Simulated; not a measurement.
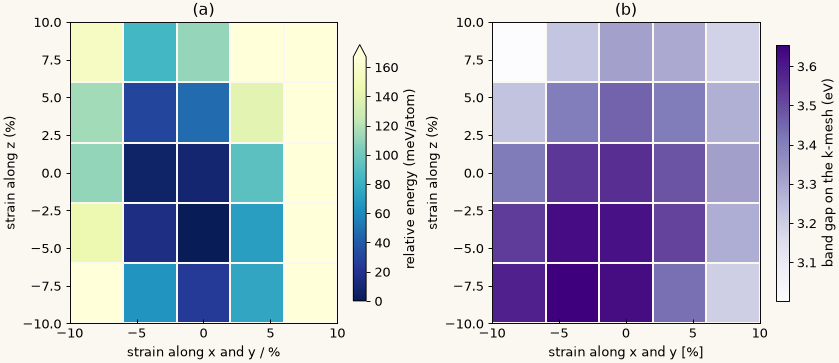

KScO2 (R-3m, No. 166; 4 atoms in the cell). 
- The cell is strained homogeneously, by one strain along x and y and another along z, with fractional coordinates fixed (x along [1 0 0], z along [0 0 1] of the conventional cell).
- The first coordinate is: strain along x and y; the second: strain along z.
- Grid: 5 × 5 points.
- Points are written as (first, second).
- Energies are in meV/atom, from the lowest grid point.
- The reference cell is the one listed in the database, not relaxed at this level.
- Method: DFT LDA, scalar-relativistic, plane waves, PAW. Settings: cutoff 420 eV, k-mesh 9×9×9, gaussian smearing 0.05 eV, no spin polarisation.

Panel (a) is the energy and panel (b) the computed band gap on the k-mesh on the same grid.

Drawn: one coloured cell a grid point, one colour for all values above the top of the scale.

**How does the band gap on the k-mesh vary over the map, and what is it at the lowest grid point?**

It runs from 3.00 eV at (−8 %, 8 %) to 3.66 eV at (−4 %, −8 %). At the lowest grid point, (0 %, −4 %), it is 3.62 eV.

```
strain along z ↓, strain along x and y →    −8    −4     0     4     8
                                       8  3.00  3.23  3.31  3.30  3.19
                                       4  3.23  3.41  3.46  3.41  3.28
                                       0  3.41  3.54  3.56  3.49  3.32
                                      −4  3.53  3.63  3.62  3.52  3.28
                                      −8  3.59  3.66  3.62  3.43  3.20
```
